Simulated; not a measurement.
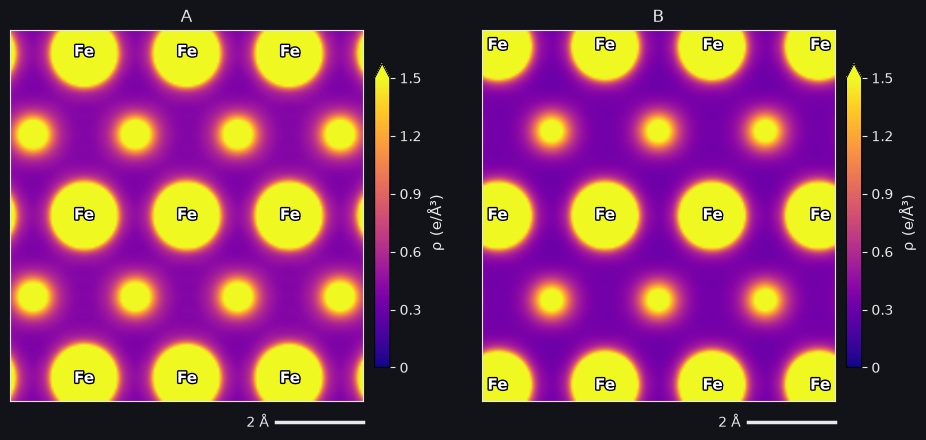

Fe. The valence charge density (pseudo) of two cells that differ in size, on the (100) plane of each (indices in the axes of the calculation cell), at one length scale and on one colour scale: B has 10.2 Å³ an atom and A 9.0.

All numbers below come from DFT PBE, scalar-relativistic, plane waves, PAW.

The larger cell:

```cif
data_structure
_symmetry_space_group_name_H-M 'P 1'
_symmetry_Int_Tables_number 1
_cell_length_a 2.4606
_cell_length_b 2.4606
_cell_length_c 3.8899
_cell_angle_alpha 90.000
_cell_angle_beta 90.000
_cell_angle_gamma 120.000
_cell_volume 20.40
loop_
_atom_site_label
_atom_site_type_symbol
_atom_site_fract_x
_atom_site_fract_y
_atom_site_fract_z
_atom_site_occupancy
Fe1 Fe 0.33333 0.66667 0.25000 1
Fe2 Fe 0.66667 0.33333 0.75000 1
```

The smaller cell: a = 2.356 Å, b = 2.356 Å, c = 3.735 Å, α = 90.00°, β = 90.00°, γ = 120.00°.

Q: What changes from the larger cell to the smaller?

A: From the larger cell to the smaller, one Fe–Fe contact goes from 2.46 to 2.36 Å, and the density at its midpoint from 0.38 to 0.46 e/Å³; the pressure goes from 0.0 to 50 GPa.

Wall-clock times with 2 atoms in the input: PBE fixed-volume relaxation, 50 s; PBE cell relaxation, 54 s. They ran on one thread of Arm Neoverse N1. Launch command: `dft run input.yaml --threads 1 --pin off --max-ram 2560MiB --backend cpu --events-out ev --progress --plain --runs-dir out`. This isn't a like-for-like benchmark. The hosts were shared, and the program was a development build.
